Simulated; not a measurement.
**Si: density, localisation and related maps**

```yaml
crystal:
  lattice:
    - [1.36914, 2.38148, 0.00483]
    - [-3.83471, 2.20509, 0.00180]
    - [-0.00099, -0.00338, 2.47292]
  atoms:
    - { symbol: Si, position: [0.00000, 0.00000, 0.00000] }
    - { symbol: Si, position: [0.50000, 0.50000, 0.00000] }
```

Space group Cmmm; a cell that goes back to a database of computed crystals (as listed there, or changed since), not necessarily the ambient phase.

Level of theory: DFT r2SCAN, scalar-relativistic, plane waves, PAW.

The density is the valence pseudo-density of a PAW calculation; it isn't the true density close to the nuclei.

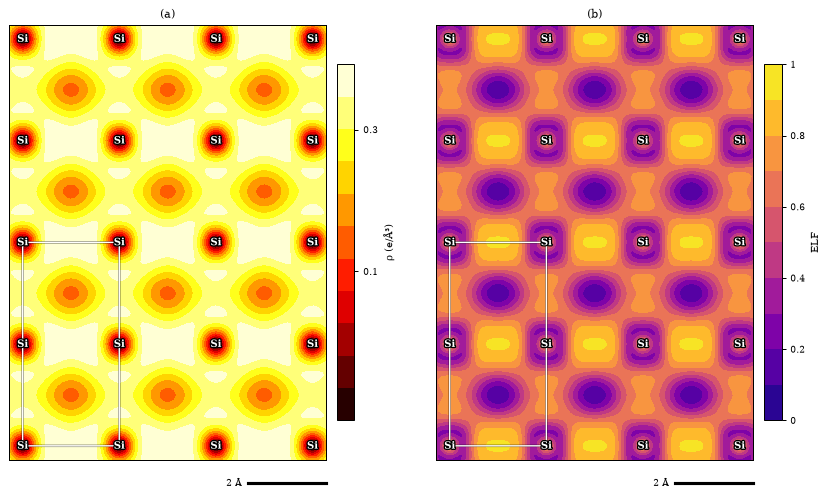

Figure 1. (a) valence electron density; (b) electron localisation function on the (110) plane of the conventional cell.

**Interpret the plot.**

The section cuts through Si sites.
Si–Si (2.47 Å): ρ is about 0.47 e/Å³ halfway; the ELF peaks at about 0.90 between the atoms.
Between the atoms the lowest density in this plane is 0.13 e/Å³.

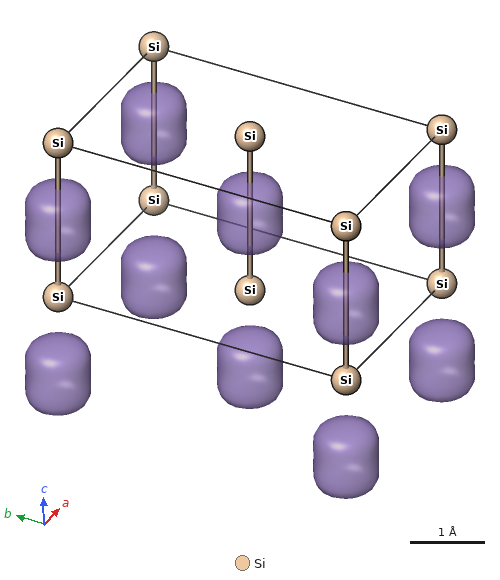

Figure 2. Isosurface of the ELF at 0.8 (purple), seen at an oblique angle. Only the valence region is drawn (cores and ρ < 0.01 e/Å³ removed). Sticks mark near contacts.

**Identify the bonds, lone pairs and shells in this picture.**

The surface consists of two regions between bonded Si–Si atoms, counted in one cell of 2 atoms. Any copies at cell faces, edges or corners count once.

**Metal or insulator at this level of theory?**

It is gapless in this calculation (a metal or semimetal).

The r2SCAN cell relaxation behind this took 3.8 min of wall time on one thread of Arm Neoverse V2, with a peak memory of 0.49 GiB. Command: `dft run input.yaml --threads 1 --pin off --max-ram 2560MiB --backend cpu --events-out ev --progress --plain --runs-dir out`. The host was shared, and the program was a development build.
